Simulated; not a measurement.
What is the Fermi surface of MnSe in space group P6_3/mmc?

```yaml
crystal:
  lattice:
    - [3.85937, 0.00000, 0.00000]
    - [-1.92968, 3.34231, 0.00000]
    - [0.00000, 0.00000, 5.97241]
  atoms:
    - { symbol: Mn, position: [0.00000, 0.00000, 0.00000] }
    - { symbol: Mn, position: [0.00000, 0.00000, 0.50000] }
    - { symbol: Se, position: [0.66667, 0.33333, 0.25000] }
    - { symbol: Se, position: [0.33333, 0.66667, 0.75000] }
```

The calculation used DFT PBEsol, scalar-relativistic, plane waves, PAW; levels and slopes on a dense k mesh at the converged density. Collinear spin polarisation. The levels come from a k mesh of 30×30×18 points. The geometry was not relaxed (residual pressure −5 GPa). The cell comes from a database of computed structures, not from a measurement.

Three bands cross the Fermi level; this is a three-dimensional metal. The density of states at the Fermi level is 2.2 states/eV per primitive cell. The intraband plasma frequencies along the cartesian axes x, y and z of the cell as given are 3.1, 3.1 and 4.8 eV.

Spin-up band 35: one hole pocket centred at Γ (2.6 % of the zone) and two hole pockets centred at H (each 1.5 % of the zone); mean Fermi speed 6.0 × 10⁵ m/s; weight Mn (52 %) and Se (48 %).
Spin-up band 36: two electron pockets centred at K (each 8.1 % of the zone) and an open sheet between a empty part that runs through the repeated zones in all directions and a filled one that does so in two; mean Fermi speed 4.6 × 10⁵ m/s; weight Mn (50 %) and Se (50 %).
Spin-down band 27: an open sheet between a empty part that runs through the repeated zones in all directions and a filled one that does so in two; mean Fermi speed 3.5 × 10⁵ m/s.
A pocket cut by a face of the zone is counted once with the part on the opposite face.
Weights are shares of the states' density in the atoms' Voronoi cells.

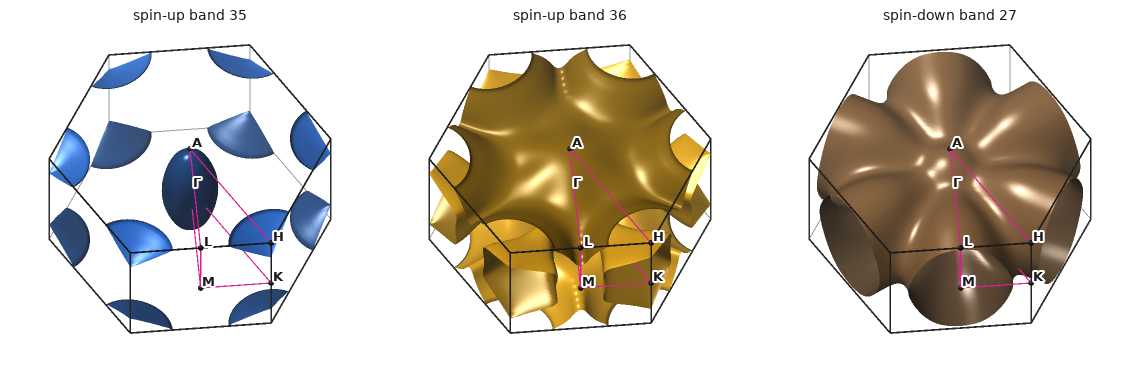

Each panel holds one band. The brighter face of a sheet looks towards empty states.

Without a Hubbard term a metal in such a compound can be an artefact; the real solid may be a magnetic insulator. The run ends with a net moment of 8.6 μB a cell, the order reached from its starting moments, not necessarily the lowest. Spin-orbit coupling is left out; with Se it can split, shift or remove sheets. Necks and pockets thinner than about two mesh steps aren't resolved, so separate pockets may in truth be joined.

Cost: 3.5 min on 1 thread of Arm Neoverse V2 (shared host), peak memory 2.1 GiB.
